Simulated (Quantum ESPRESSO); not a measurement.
## ZrO2: fields calculation (part 2 of 2)

Continued. System: ZrO2 (P2₁/c, 12 atoms in the cell). Method: Kohn-Sham DFT of a periodic cell, vdW-DF3-opt2, SSSP 1.3 efficiency PBE, no spin polarisation (Quantum ESPRESSO 7.5); cutoff 748.31 eV, 3×3×3 k-mesh, fixed occupations. The structure derives from an entry of the Crystallography Open Database.

Geometry of the input (Å; fractional positions):
```
5.1487  0.0000  0.0000
0.0000  5.2023  0.0000
-0.8478  0.0000  5.2552
Zr 0.2762  0.4603  0.7090
Zr 0.7238  0.9603  0.7910
Zr 0.7238  0.5397  0.2910
Zr 0.2762  0.0397  0.2090
O  0.0694  0.1685  0.8463
O  0.9306  0.6685  0.6537
O  0.9306  0.8315  0.1537
O  0.0694  0.3315  0.3463
O  0.4490  0.7441  0.9792
O  0.5510  0.2441  0.5208
O  0.5510  0.2559  0.0208
O  0.4490  0.7559  0.4792
```

## What the program printed, continued
```
   -36.9577 -36.9284 -36.8990 -36.8971 -15.5466 -15.5057 -15.4349 -15.2649
   -15.2429 -15.1277 -15.1029 -15.0652 -15.0114 -14.9810 -14.9053 -14.8402
    -6.5899  -5.9501  -5.7894  -5.7059  -5.3820  -5.2572  -5.1263  -5.0484
     5.6495   5.7906   5.9734   6.3107   6.4225   6.5908   6.8936   7.0228
     7.1172   7.7109   8.0584   8.0707   8.2407   8.6243   8.9486   8.9750
     8.9947   9.0925   9.4698   9.5397   9.5624   9.7471  10.1188  10.1348
    14.9472  15.0535  15.1291  15.2906  15.4187  15.7087  15.9840  16.1384
    16.3241  16.7278  17.0465  17.3325  17.6138  17.6443

          k = 0.0000 0.3299 0.3266 (  6552 PWs)   bands (ev):

   -36.9453 -36.9271 -36.9074 -36.9024 -15.4862 -15.4391 -15.3733 -15.3701
   -15.2963 -15.2031 -15.0811 -15.0299 -14.9927 -14.9582 -14.9287 -14.8897
    -6.3501  -5.9575  -5.8682  -5.8473  -5.3222  -5.2461  -5.1744  -5.0817
     6.0308   6.1154   6.2115   6.3859   6.5352   6.7283   6.8482   7.1472
     7.2918   7.5384   7.7508   7.9970   8.2396   8.3936   8.6019   8.6928
     8.7884   8.9807   9.3166   9.4747   9.6609   9.7740   9.8786   9.9877
    14.7424  14.8669  15.0717  15.1061  15.5281  15.7374  16.1272  16.2794
    16.4695  16.5883  17.1041  17.1377  17.6433  17.8048

          k = 0.3333 0.0000 0.0538 (  6542 PWs)   bands (ev):

   -36.9557 -36.9167 -36.9126 -36.8973 -15.5603 -15.4911 -15.4713 -15.3029
   -15.1652 -15.1093 -15.0984 -15.0767 -14.9760 -14.9659 -14.9246 -14.8885
    -6.6390  -5.9086  -5.8343  -5.7979  -5.3291  -5.1293  -5.0900  -5.0732
     5.4643   5.8237   6.0604   6.0695   6.1719   6.3839   7.0500   7.0981
     7.5628   7.6629   8.0115   8.1959   8.2888   8.4762   8.7779   9.0394
     9.0435   9.1901   9.2375   9.6370   9.7748   9.8989  10.0080  10.4143
    14.2471  14.8284  15.1061  15.1078  15.7058  15.7739  15.8138  16.1463
    16.7588  16.7976  17.0228  17.0549  17.5423  17.9017

          k = 0.3333 0.0000 0.3804 (  6553 PWs)   bands (ev):

   -36.9360 -36.9279 -36.9208 -36.8975 -15.4614 -15.4111 -15.3816 -15.3659
   -15.2903 -15.2255 -15.1491 -15.0338 -14.9505 -14.9386 -14.9369 -14.9171
    -6.2502  -5.9167  -5.7714  -5.7664  -5.4467  -5.3220  -5.1864  -5.1646
     5.8324   6.0931   6.1561   6.3855   6.3927   6.5647   7.1649   7.1652
     7.3236   7.4005   7.6285   8.0578   8.0597   8.6735   8.7382   8.8546
     9.0093   9.0871   9.1972   9.3012   9.5130   9.7283  10.0351  10.2678
    14.2015  14.5431  15.1306  15.3406  15.4818  15.8074  16.0464  16.2585
    16.6273  16.7637  17.0839  17.3045  17.7842  18.0683

          k = 0.3333 0.0000-0.2728 (  6527 PWs)   bands (ev):

   -36.9510 -36.9169 -36.9086 -36.9057 -15.5350 -15.5244 -15.4116 -15.3731
   -15.2099 -15.1650 -15.1106 -15.0640 -14.9558 -14.9545 -14.9005 -14.8319
    -6.4621  -5.9561  -5.8393  -5.7649  -5.2650  -5.2290  -5.1740  -5.1387
     5.8358   6.0011   6.0419   6.2478   6.3249   6.7066   6.7694   6.9269
     7.3863   7.9304   7.9498   8.1399   8.1621   8.4542   8.5985   8.9374
     9.1330   9.1811   9.3370   9.4341   9.4458   9.8018   9.8246  10.1951
    14.4042  14.5491  15.1382  15.3332  15.6185  15.6451  15.9019  15.9755
    16.3823  16.8510  17.3124  17.4066  17.7928  17.9084

          k = 0.3333 0.3299 0.0538 (  6527 PWs)   bands (ev):

   -36.9456 -36.9265 -36.9082 -36.9019 -15.5321 -15.4715 -15.4064 -15.3578
   -15.2769 -15.1774 -15.0678 -15.0263 -14.9761 -14.9419 -14.9292 -14.8836
    -6.4022  -5.9497  -5.7904  -5.7652  -5.4280  -5.2860  -5.1177  -5.0938
     5.7154   6.0512   6.2493   6.3903   6.4633   6.6837   6.9128   7.0433
     7.3958   7.5855   7.8138   8.0499   8.3025   8.4526   8.6373   8.8183
     8.9499   9.1579   9.2896   9.4570   9.5338   9.7919   9.8307  10.0064
    14.5597  14.7356  15.1045  15.3171  15.7283  15.7665  15.9777  16.1299
    16.2644  16.4048  17.3235  17.5321  17.7678  17.8164

          k = 0.3333 0.3299 0.3804 (  6540 PWs)   bands (ev):

   -36.9315 -36.9253 -36.9200 -36.9054 -15.5468 -15.4949 -15.4824 -15.4196
   -15.1741 -15.1568 -15.0384 -14.9835 -14.9653 -14.9513 -14.9240 -14.9019
    -6.2252  -6.0773  -6.0587  -5.8645  -5.2308  -5.1970  -5.1529  -5.0268
     5.9980   6.2797   6.3350   6.4587   6.6523   6.6946   6.8166   7.0789
     7.4010   7.6231   7.9049   7.9648   8.3116   8.3422   8.5300   8.7048
     8.8217   8.9743   9.1837   9.2602   9.3331   9.7398   9.7475  10.0154
    14.3520  14.7450  15.0229  15.2369  15.4755  15.7027  15.9274  16.2073
    16.2698  16.6896  16.9160  17.3152  17.7947  17.9238

          k = 0.3333 0.3299-0.2728 (  6537 PWs)   bands (ev):

   -36.9424 -36.9250 -36.9091 -36.9056 -15.6053 -15.5566 -15.5163 -15.4053
   -15.1848 -15.0802 -15.0322 -15.0034 -14.9612 -14.9219 -14.8956 -14.8511
    -6.4542  -6.1360  -5.9634  -5.8663  -5.2842  -5.2126  -4.9867  -4.9343
     5.9435   6.1580   6.3049   6.3778   6.6137   6.7009   6.8217   7.1503
     7.2159   7.5879   7.8233   8.1885   8.2399   8.3916   8.6138   8.7865
     8.9565   9.1288   9.2122   9.3265   9.4890   9.5946   9.7960   9.9235
    14.5302  14.6371  15.1014  15.2489  15.4222  15.6007  15.8949  16.0483
    16.4287  16.5866  16.8167  17.1808  17.5844  17.7828

     highest occupied, lowest unoccupied level (ev):    10.4668   14.2015

!    total energy              =    -731.25470129 Ry
     estimated scf accuracy    <          4.0E-10 Ry

     The total energy is the sum of the following terms:
     one-electron contribution =    -129.52261508 Ry
     hartree contribution      =     122.21403656 Ry
     xc contribution           =    -131.74456014 Ry
     ewald contribution        =    -517.07694918 Ry
     one-center paw contrib.   =     -75.12461344 Ry

     convergence has been achieved in  12 iterations

     negative rho (up, down):  2.585E-01 0.000E+00

     Forces acting on atoms (cartesian axes, Ry/au):

     atom    1 type  1   force =     0.00110853   -0.00383214    0.00345443
     atom    2 type  1   force =    -0.00110853   -0.00383214   -0.00345443
     atom    3 type  1   force =    -0.00110853    0.00383214   -0.00345443
     atom    4 type  1   force =     0.00110853    0.00383214    0.00345443
     atom    5 type  2   force =    -0.00151366    0.00030505   -0.00274336
     atom    6 type  2   force =     0.00151366    0.00030505    0.00274336
     atom    7 type  2   force =     0.00151366   -0.00030505    0.00274336
     atom    8 type  2   force =    -0.00151366   -0.00030505   -0.00274336
     atom    9 type  2   force =    -0.00134496   -0.00407344   -0.00084686
     atom   10 type  2   force =     0.00134496   -0.00407344    0.00084686
     atom   11 type  2   force =     0.00134496    0.00407344    0.00084686
     atom   12 type  2   force =    -0.00134496    0.00407344   -0.00084686

     Total force =     0.015083     Total SCF correction =     0.000038

     Computing stress (Cartesian axis) and pressure

     negative rho (up, down):  2.585E-01 0.000E+00
          total   stress  (Ry/bohr**3)                   (kbar)     P=        9.90
   0.00005885   0.00000000  -0.00001996            8.66        0.00       -2.94
   0.00000000   0.00008955   0.00000000            0.00       13.17        0.00
  -0.00001996   0.00000000   0.00005345           -2.94        0.00        7.86

=------------------------------------------------------------------------------=
   JOB DONE.
=------------------------------------------------------------------------------=
```

## File pp_potential.out
```
This program is part of the open-source Quantum ESPRESSO suite
     for quantum simulation of materials; please cite
         "P. Giannozzi et al., J. Phys.:Condens. Matter 21 395502 (2009);
         "P. Giannozzi et al., J. Phys.:Condens. Matter 29 465901 (2017);
         "P. Giannozzi et al., J. Chem. Phys. 152 154105 (2020);
          URL
     in publications or presentations arising from this work. More details at

     ./tmp/pwscf.save/
     file O.pbe-n-kjpaw_psl.0.1.UPF: wavefunction(s)  2P renormalized

     IMPORTANT: XC functional enforced from input :
     Exchange-correlation= VDW-DF3-OPT2
                           (   1   4  46   0   4   0   0)
     Any further DFT definition will be discarded
     Please, verify this is what you really want

     G-vector sticks info
     --------------------
     sticks:   dense  smooth     PW     G-vecs:    dense   smooth      PW
     Sum        3349    1675    469               148037    52381    7643

     Using Slab Decomposition

     Check: negative core charge=   -0.000001

     negative rho (up, down):  2.585E-01 0.000E+00

     %%%%%%%%%%%%%%%%%%%%%%%%%%%%%%%%%%%%%%%%%%%%%%%%%%%%%%%%%%%%%%%%%%%%%%%%
     %                                                                      %
     % You are using vdW-DF, which was implemented by the Thonhauser group. %
     % Please cite the following two papers that made this development      %
     % possible and the two reviews that describe the various versions:     %
     %                                                                      %
     %   T. Thonhauser et al., PRL 115, 136402 (2015).                      %
     %   T. Thonhauser et al., PRB 76, 125112 (2007).                       %
     %   K. Berland et al., Rep. Prog. Phys. 78, 066501 (2015).             %
     %   D.C. Langreth et al., J. Phys.: Condens. Matter 21, 084203 (2009). %
     %                                                                      %
     % If you are calculating stress with vdW-DF, please also cite:         %
     %                                                                      %
     %   R. Sabatini et al., J. Phys.: Condens. Matter 24, 424209 (2012).   %
     %                                                                      %
     %%%%%%%%%%%%%%%%%%%%%%%%%%%%%%%%%%%%%%%%%%%%%%%%%%%%%%%%%%%%%%%%%%%%%%%%

     %%%%%%%%%%%%%%%%%%%%%%%%%%%%%%%%%%%%%%%%%%%%%%%%%%%%%%%%%%%%%%%%%%%%%%%%
     %                                                                      %
     %  vdW-DF NEWS:                                                        %
     %                                                                      %
     %  * vdW-DF3 is now available. DOI: 10.1021/acs.jctc.0c00471           %
     %    use with input_dft = 'vdW-DF3-opt1' or 'vdW-DF3-opt2'             %
     %                                                                      %
     %  * Unscreened and range-separated hybrid vdW-DF-cx functionals       %
     %    DOI: 10.1063/1.4986522 and 10.1088/1361-648X/ac2ad2               %
     %    use with input_dft = 'vdW-DF-cx0'    and 'vdW-DF-ahcx'            %
     %  * Unscreened and range-separated hybrid vdW-DF2-b86r functionals    %
     %    DOI: 10.1063/1.4986522 and DOI: 10.1103/PhysRevX.12.041003        %
     %    use with input_dft = 'vdW-DF2-br0' and 'vdW-DF2-ahbr'             %
     %                                                                      %
     %%%%%%%%%%%%%%%%%%%%%%%%%%%%%%%%%%%%%%%%%%%%%%%%%%%%%%%%%%%%%%%%%%%%%%%%

     Calling punch_plot, plot_num =  11
     Writing data to file  potential.dat
     Reading data from file  potential.dat

     Writing data to be plotted to file potential.cube
     Plot Type: 3D                     Output format: Gaussian cube

=------------------------------------------------------------------------------=
   JOB DONE.
=------------------------------------------------------------------------------=
```

## File pp_potential_ks.out
```
This program is part of the open-source Quantum ESPRESSO suite
     for quantum simulation of materials; please cite
         "P. Giannozzi et al., J. Phys.:Condens. Matter 21 395502 (2009);
         "P. Giannozzi et al., J. Phys.:Condens. Matter 29 465901 (2017);
         "P. Giannozzi et al., J. Chem. Phys. 152 154105 (2020);
          URL
     in publications or presentations arising from this work. More details at

     ./tmp/pwscf.save/
     file O.pbe-n-kjpaw_psl.0.1.UPF: wavefunction(s)  2P renormalized

     IMPORTANT: XC functional enforced from input :
     Exchange-correlation= VDW-DF3-OPT2
                           (   1   4  46   0   4   0   0)
     Any further DFT definition will be discarded
     Please, verify this is what you really want

     G-vector sticks info
     --------------------
     sticks:   dense  smooth     PW     G-vecs:    dense   smooth      PW
     Sum        3349    1675    469               148037    52381    7643

     Using Slab Decomposition

     Check: negative core charge=   -0.000001

     negative rho (up, down):  2.585E-01 0.000E+00

     %%%%%%%%%%%%%%%%%%%%%%%%%%%%%%%%%%%%%%%%%%%%%%%%%%%%%%%%%%%%%%%%%%%%%%%%
     %                                                                      %
     % You are using vdW-DF, which was implemented by the Thonhauser group. %
     % Please cite the following two papers that made this development      %
     % possible and the two reviews that describe the various versions:     %
     %                                                                      %
     %   T. Thonhauser et al., PRL 115, 136402 (2015).                      %
     %   T. Thonhauser et al., PRB 76, 125112 (2007).                       %
     %   K. Berland et al., Rep. Prog. Phys. 78, 066501 (2015).             %
     %   D.C. Langreth et al., J. Phys.: Condens. Matter 21, 084203 (2009). %
     %                                                                      %
     % If you are calculating stress with vdW-DF, please also cite:         %
     %                                                                      %
     %   R. Sabatini et al., J. Phys.: Condens. Matter 24, 424209 (2012).   %
     %                                                                      %
     %%%%%%%%%%%%%%%%%%%%%%%%%%%%%%%%%%%%%%%%%%%%%%%%%%%%%%%%%%%%%%%%%%%%%%%%

     %%%%%%%%%%%%%%%%%%%%%%%%%%%%%%%%%%%%%%%%%%%%%%%%%%%%%%%%%%%%%%%%%%%%%%%%
     %                                                                      %
     %  vdW-DF NEWS:                                                        %
     %                                                                      %
     %  * vdW-DF3 is now available. DOI: 10.1021/acs.jctc.0c00471           %
     %    use with input_dft = 'vdW-DF3-opt1' or 'vdW-DF3-opt2'             %
     %                                                                      %
     %  * Unscreened and range-separated hybrid vdW-DF-cx functionals       %
     %    DOI: 10.1063/1.4986522 and 10.1088/1361-648X/ac2ad2               %
     %    use with input_dft = 'vdW-DF-cx0'    and 'vdW-DF-ahcx'            %
     %  * Unscreened and range-separated hybrid vdW-DF2-b86r functionals    %
     %    DOI: 10.1063/1.4986522 and DOI: 10.1103/PhysRevX.12.041003        %
     %    use with input_dft = 'vdW-DF2-br0' and 'vdW-DF2-ahbr'             %
     %                                                                      %
     %%%%%%%%%%%%%%%%%%%%%%%%%%%%%%%%%%%%%%%%%%%%%%%%%%%%%%%%%%%%%%%%%%%%%%%%

     Calling punch_plot, plot_num =   1
     Writing data to file  potential_ks.dat
     Reading data from file  potential_ks.dat

     Writing data to be plotted to file potential_ks.cube
     Plot Type: 3D                     Output format: Gaussian cube

=------------------------------------------------------------------------------=
   JOB DONE.
=------------------------------------------------------------------------------=
```

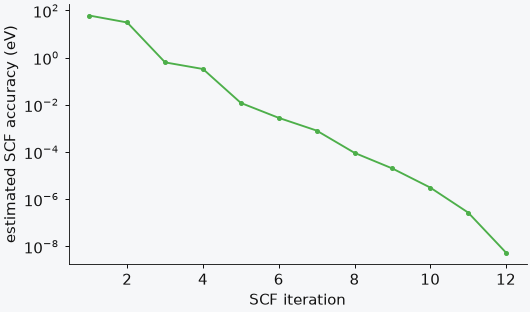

Convergence of the self-consistent field: estimated SCF accuracy against the iteration. The field takes 12 iterations in all.

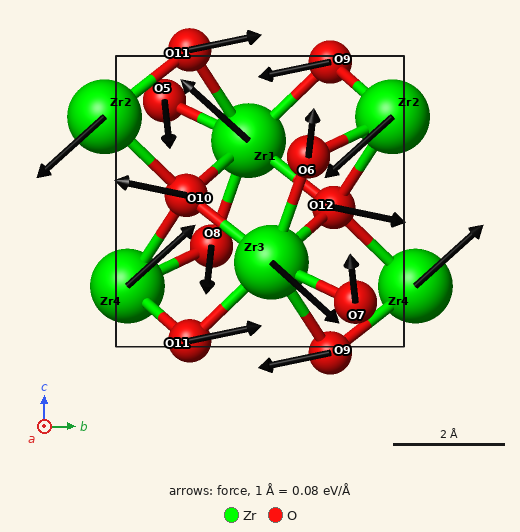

Forces on the atoms as black arrows (ball-and-stick view of the cell of the calculation, along the a axis; atoms are numbered from 1 in the order of the input). The largest act on all 4 Zr atoms (0.14 eV/Å); O9, O10, O11, O12 (0.11 eV/Å); O5, O6, O7, O8 (0.08 eV/Å). The geometry is not a stationary point of this energy.

Time and hardware: the Quantum ESPRESSO run behind this (12 atoms in its input) took 6.6 min on one thread of Intel Xeon at 2.8 GHz (Skylake/Cascade Lake). The host was shared with other jobs, which can slow a run.
